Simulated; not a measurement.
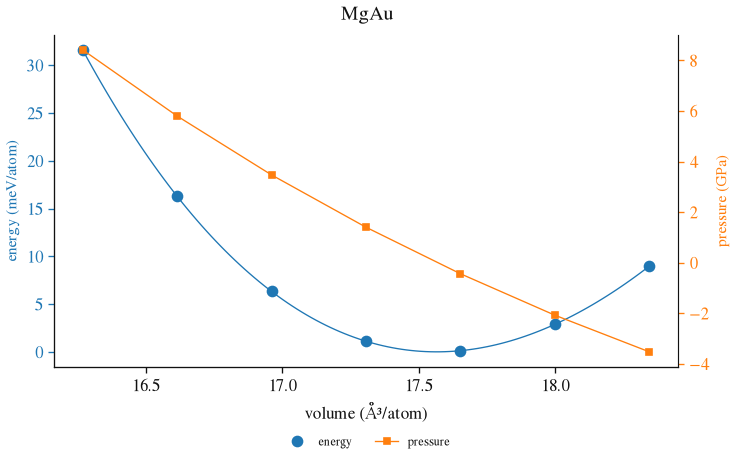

The figure shows the energy and pressure against volume for MgAu, space group Pm-3m (No. 221).

Starting cell:
```
Au Mg
1.0
     3.25900    0.00000    0.00000
     0.00000    3.25900    0.00000
     0.00000    0.00000    3.25900
Au Mg
1 1
Direct
  0.00000 0.00000 0.00000
  0.50000 0.50000 0.50000
```

How it was computed, with an electronic-structure code: plane-wave DFT, no spin polarisation; energies at scaled volumes of the given cell, shape and fractions fixed, counted from the fit's minimum, third-order Birch-Murnaghan fit. Level: r2SCAN.

- k mesh: 8×8×8
- occupations: Fermi–Dirac
- smearing width: 0.05 eV
- potentials: built-in PAW
- wave cutoff: 500 eV
- density cutoff: 2000 eV

The numbers behind the figure:

| volume (Å³/atom) | energy (meV/atom) | pressure (GPa) |
| --- | --- | --- |
| 16.27 | 31.61 | 8.42 |
| 16.61 | 16.30 | 5.80 |
| 16.96 | 6.33 | 3.47 |
| 17.31 | 1.12 | 1.40 |
| 17.65 | 0.12 | −0.44 |
| 18.00 | 2.88 | −2.08 |
| 18.35 | 8.96 | −3.53 |

Note: spin-orbit coupling left out, heavy elements.

The r2SCAN equation of state behind this (2 atoms in its input) needed 11 s of wall time on 2 threads of Arm Neoverse V2. The host was shared with other jobs. The program was a development build.
